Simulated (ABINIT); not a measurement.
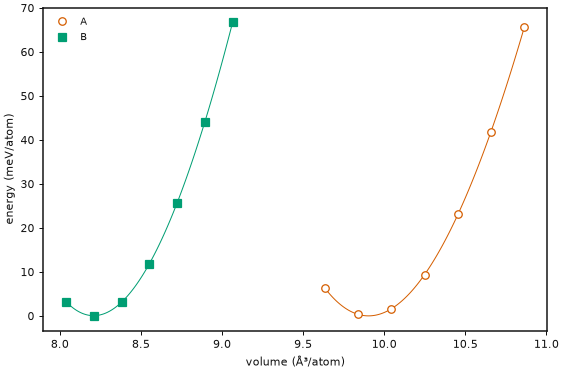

The figure compares two calculations of the energy against volume, each curve from its own zero. The first is for TiB₂, space group P6/mmm (No. 191).

The cell holds 3 atoms.

Method: plane-wave DFT, no spin polarisation; energies at scaled volumes of the given cell, shape and fractions fixed, counted from the fit's minimum, third-order Birch-Murnaghan fit (ABINIT 10.8.3). Level: LDA.

- k mesh: 10×10×8
- occupations: Fermi–Dirac
- smearing width: 0.05 eV
- potentials: JTH PAW LDA v2.0
- wave cutoff: 571.4 eV
- program settings: ecut fine grid 1142.88 eV

In the second, Ti is replaced by Zr on all its sites, which gives ZrB₂ in the same structure. The second calculation uses wave cutoff 326.5366 eV.

Which of A and B is the second calculation, and what did the change do?

Answer. A. The equilibrium volume rises from 8.21 to 9.90 Å³/atom (+21 %) and the bulk modulus falls from 280 to 264 GPa (−5.7 %).

For TiB₂, limits of the calculation: pressures at fixed basis lie under the slope of the energies; the atomic fractions, and in a volume scan the shape, are frozen while scaling, which makes layered, chain and framework solids too stiff.

For ZrB₂, limits of the calculation: pressures at fixed basis lie under the slope of the energies; the cutoff is too low for a sound stress, which is left out; the atomic fractions, and in a volume scan the shape, are frozen while scaling, which makes layered, chain and framework solids too stiff.

V0 and the bulk modulus come from third-order Birch–Murnaghan fits.

Of two timed runs behind this (LDA equation of state; inputs of 3 atoms), the shorter took 58 s of wall time and the longer 2.2 min, on one thread of Arm Neoverse V1. Launch command: `abinit run.abi > log 2>&1`. The hosts were shared with other jobs, which can slow a run.
